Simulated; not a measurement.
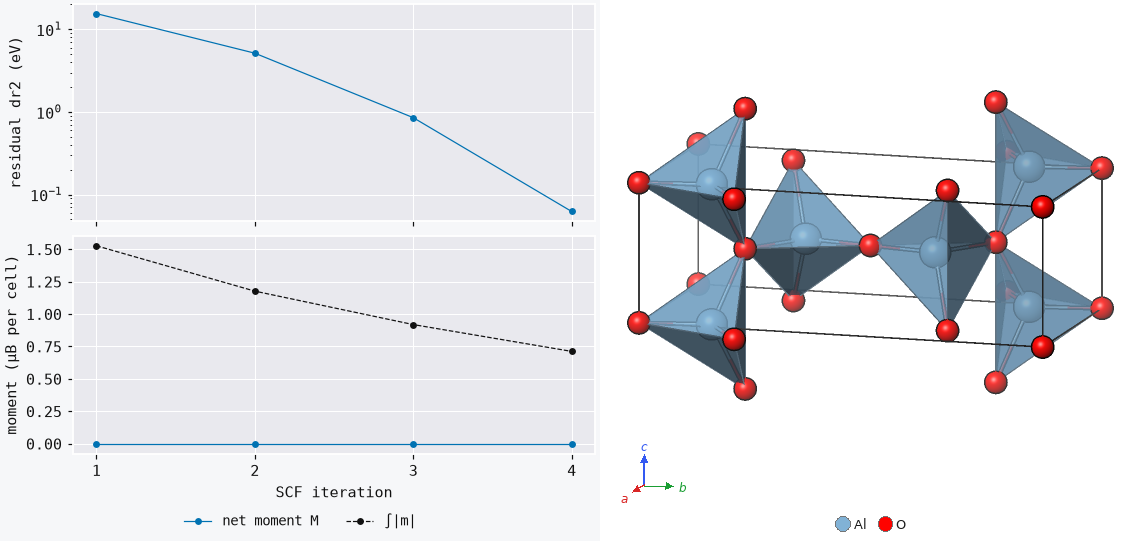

Beside the plot: the structure in its conventional cell.

The plot shows the SCF iterations of a calculation: density residual dr2, magnetic moments. dr2 is the charge part; the magnetisation has a residual of its own.

Al2O3 (10 atoms in the cell), run with an electronic-structure code.

```
crystal:
  lattice:
    - [4.3352025006, 0.0, 0.0]
    - [0.0, 8.9272541994, 0.0]
    - [0.0, 0.0, 3.0257116887]
  atoms:
    - { symbol: Al, position: [0.4317423466, 0.3295573566, 0.5], spin: -0.5 }
    - { symbol: Al, position: [0.5682576534, 0.6704426434, 0.5], spin: 0.5 }
    - { symbol: Al, position: [0.9317423466, 0.1704426434, 0.0], spin: 0.5 }
    - { symbol: Al, position: [0.0682576534, 0.8295573566, 0.0], spin: 4.0 }
    - { symbol: O, position: [0.7545470293, 0.2269610254, 0.5], spin: -2.0 }
    - { symbol: O, position: [0.0, 0.0, 0.0], spin: -0.5 }
    - { symbol: O, position: [0.7454529707, 0.7269610254, 0.0], spin: 4.0 }
    - { symbol: O, position: [0.2545470293, 0.2730389746, 0.0], spin: -1.0 }
    - { symbol: O, position: [0.2454529707, 0.7730389746, 0.5], spin: 0.5 }
    - { symbol: O, position: [0.5, 0.5, 0.5], spin: -1.0 }
kpoints:
  mp_grid: { grid: [6, 4, 8] }
hamiltonian:
  xc: pbe
  pseudopotentials: { kind: paw, source: dft }
scf:
  occupations: { method: gaussian, width: 0.05 }
output:
  forces: true
  eigenvalues: true
  stress: true
magnetization:
  spin_polarized: true
```

Run as:
```bash
dft run input.yaml --threads 2 --pin off --max-ram 5120MiB --backend cpu --events-out ev --progress --plain --runs-dir out
```

> Did the calculation converge?

It was still iterating, at step 4, when the time limit ended it. The residual is still falling at the last step (down to 0.06).

> What is the residual at the start and at the end?

It starts near 16 and ends near 0.06 eV.

> How do the moments develop?

The net moment stays at 0.00 μB per cell, though in an unconverged run this needn't be final.

Time and hardware: the run behind this (10 atoms in its input) was stopped at its time limit after 2 min of wall time on 2 threads of Intel Xeon at 2.5 GHz (Skylake/Cascade Lake), with a peak memory of 2 GiB. The host was shared, and the program was a development build.
